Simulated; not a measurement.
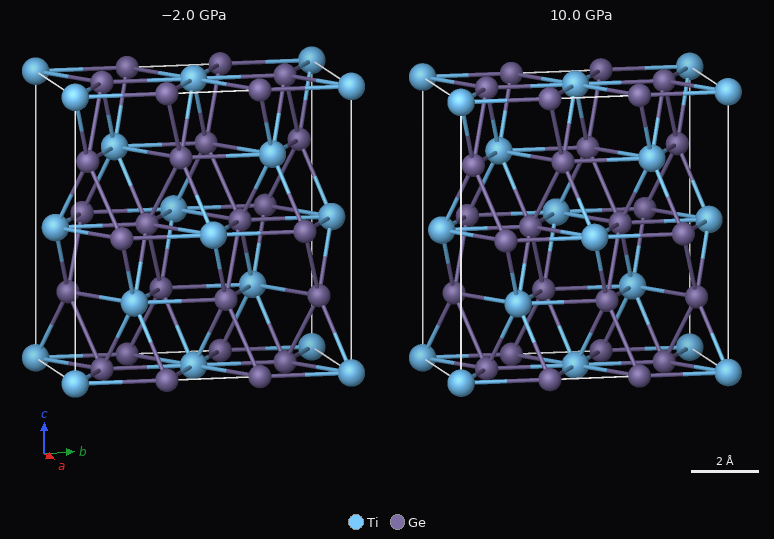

Solid TiGe2 (set up in Fddd), relaxed (cell and atoms) at several target pressures. The picture shows the first and the last member. The picture is a ball-and-stick view of the conventional cell (4 times the calculation's cell), seen slightly off an axis. Lengths and directions refer to the drawn axes.

Computed with an electronic-structure code: DFT PBEsol, scalar-relativistic, plane waves, PAW. (plane-wave cutoff 420 eV; k-point mesh 10 × 10 × 10; occupations gaussian; smearing width 0.1 eV; no spin polarisation; cell and atoms relaxed; force threshold 0.008 eV/Å)

```
pressure (GPa)  volume (Å³/atom)  a (Å)  b (Å)  c (Å)
          −2.0            15.748  5.024  8.582  8.766
           0.0            15.487  4.992  8.526  8.733
           2.0            15.248  4.964  8.473  8.701
           5.0                 ?      ?      ?      ?
          10.0            14.461  4.869  8.301  8.587
```

Q: Fill in the missing row.

A: Murnaghan's form V = V₀(1 + B′P/B₀)^(−1/B′), with V₀ = 15.487 Å³ from the row at zero pressure, fits the other rows with B₀ = 124 GPa and B′ = 4.57 (largest miss 0.002 Å³). At 5.0 GPa it gives 15.487 × (1 + 4.57 × 5.0/124)^(−1/4.57) = 14.924 Å³ per atom. The calculation gives 14.927 Å³/atom (a = 4.925 Å, b = 8.404 Å, c = 8.656 Å). The estimate is 0.003 Å³/atom too low. From the first member to the last: Ge–Ti 2.898 → 2.804 Å, Ge–Ti 2.845 → 2.758 Å, Ge–Ge 2.634 → 2.568 Å.

The whole series:

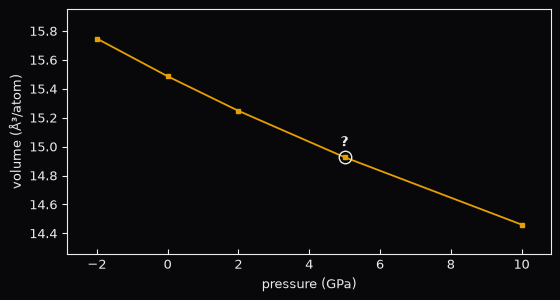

Run times: 5 of the runs behind this (inputs of 6 atoms) needed 3.3 to 6.5 min of wall time each (median 3.8 min), on one thread of Arm Neoverse V1 or Intel Xeon Platinum 8259CL (Skylake/Cascade Lake). For example: PBEsol cell relaxation, 6.5 min. Launch command: `dft run input.yaml --threads 1 --pin off --max-ram 2560MiB --backend cpu --events-out ev --progress --plain --runs-dir out`. The hosts were shared, and the program was a development build.
